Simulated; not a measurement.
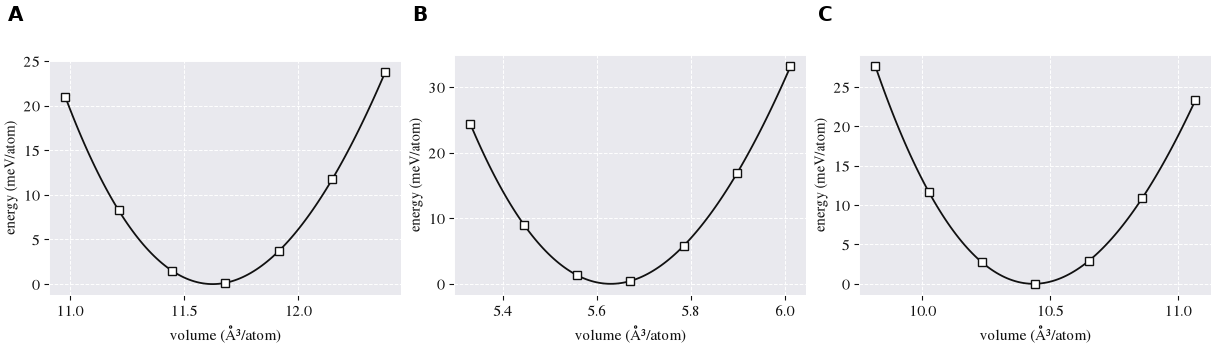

Each panel shows the energy against volume for one of these solids: BP, F-43m (No. 216); C, Fd-3m (No. 227); Ga₂O₃, C2/m (No. 12).

How it was computed, with an electronic-structure code: plane-wave DFT, no spin polarisation; energies at scaled volumes of the given cell, shape and fractions fixed, counted from the fit's minimum, third-order Birch-Murnaghan fit. Level: r2SCAN with rVV10.

**Which panel belongs to which solid?**

A is BP (energy from 0.14 meV/atom to 23.81 meV/atom, V0 11.63 Å³/atom, B0 171 GPa); B is C (energy from 0.44 meV/atom to 33.19 meV/atom, V0 5.63 Å³/atom, B0 454 GPa); C is Ga₂O₃ (energy from 0.00 meV/atom to 27.65 meV/atom, V0 10.44 Å³/atom, B0 216 GPa).

For Ga₂O₃, limits of the calculation: the atomic fractions, and in a volume scan the shape, are frozen while scaling, which makes layered, chain and framework solids too stiff.

Timing: 3 timed runs behind this (inputs of 2 to 10 atoms) took 16 s to 14 min of wall time each, on 2 threads of Arm Neoverse N1 or Intel Xeon Platinum 8259CL (Skylake/Cascade Lake). The hosts were shared, and the program was a development build.
